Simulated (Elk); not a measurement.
The cell of ZnSe in space group F-43m. Origin of the cell: a calculation's input that goes back to an entry of the Crystallography Open Database (an earlier step may have relaxed or displaced it).

```xyz
8
Lattice="5.6676 0.0000 0.0000 0.0000 5.6676 0.0000 0.0000 0.0000 5.6676" Properties=species:S:1:pos:R:3 pbc="T T T"
Zn    0.0000    0.0000    0.0000
Se    1.4169    1.4169    1.4169
Zn    0.0000    2.8338    2.8338
Se    1.4169    4.2507    4.2507
Zn    2.8338    0.0000    2.8338
Se    4.2507    1.4169    4.2507
Zn    2.8338    2.8338    0.0000
Se    4.2507    4.2507    1.4169
```

At each point the valence sum V of a Zn2+ ion is computed from the anions within 5 Å (s = exp((R0 − d)/b), R0 fitted to published crystal structures with b = 0.37 Å; R0: Zn2+–Se 2.221 Å). The other Zn2+ ions are ignored. This is an empirical screen for pathways, not an energy calculation.

> Along which directions could Zn2+ move by this screen (counting the regions that come within 0.6 Å of a Zn site)?

From a mismatch of about 0.40 v.u. the regions form a three-dimensional network. These are grid estimates, good to about 0.1 v.u.

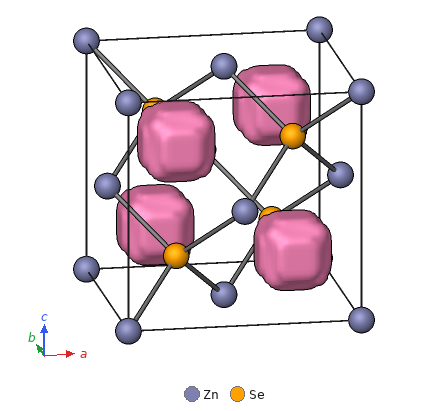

Bond-valence mismatch map for Zn2+ in ZnSe (F-43m): the pink surface encloses the points where |V − 2| < 0.1 v.u. (1×1×1 cells, view slightly off an axis). Pale faces close the region where the drawn box cuts it.

> What is the valence sum at the Zn sites themselves?

2.14 v.u., against the formal 2.

Timing: the run behind this (2 atoms in its input) took 48 s of wall time on one thread (processor not recorded).
